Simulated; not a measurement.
System: Nb, space group Im-3m (No. 229).

Starting cell:
```cif
data_structure
_symmetry_space_group_name_H-M 'P 1'
_symmetry_Int_Tables_number 1
_cell_length_a 2.8820
_cell_length_b 2.8820
_cell_length_c 2.8820
_cell_angle_alpha 109.471
_cell_angle_beta 109.471
_cell_angle_gamma 109.471
_cell_volume 18.43
loop_
_atom_site_label
_atom_site_type_symbol
_atom_site_fract_x
_atom_site_fract_y
_atom_site_fract_z
_atom_site_occupancy
Nb1 Nb 0.00000 0.00000 0.00000 1
```

Method: plane-wave DFT, no spin polarisation; energies at scaled volumes of the given cell, shape and fractions fixed, counted from the fit's minimum, third-order Birch-Murnaghan fit. Level: PBE0.

| setting | value |
| --- | --- |
| k mesh | 6×6×6 |
| occupations | Fermi–Dirac |
| smearing width | 0.05 eV |
| potentials | built-in PAW |
| wave cutoff | 420 eV |
| density cutoff | 1680 eV |

What does the calculation give for the energy and pressure against volume? The volume takes the values 17.32, 17.69, 18.06, 18.43, 18.80, 19.17, 19.53 Å³/atom.

A third-order Birch–Murnaghan fit gives V0 = 17.44 Å³/atom, B0 = 184 GPa and B′ = 3.1. The energy rises from 0 meV/atom at volume 17.32 Å³/atom to 123 meV/atom at 19.53 Å³/atom. The pressure falls from 0.96 GPa at volume 17.32 Å³/atom to −17.31 GPa at 19.53 Å³/atom, and changes sign near 17.43 Å³/atom.

```
volume (Å³/atom)  energy (meV/atom)  pressure (GPa)
           17.32                  0            0.96
           17.69                  2           -2.48
           18.06                 12           -6.05
           18.43                 30           -9.32
           18.80                 55          -12.27
           19.17                 86          -14.92
           19.53                123          -17.31
```

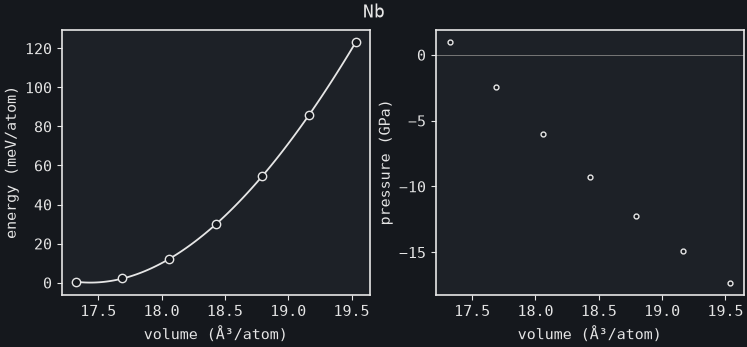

Note: coarse k mesh.

The PBE0 equation of state behind this took 91 s of wall time on 2 threads of AMD EPYC 7R13 (Zen 3). The host was shared with other jobs. The program was a development build.
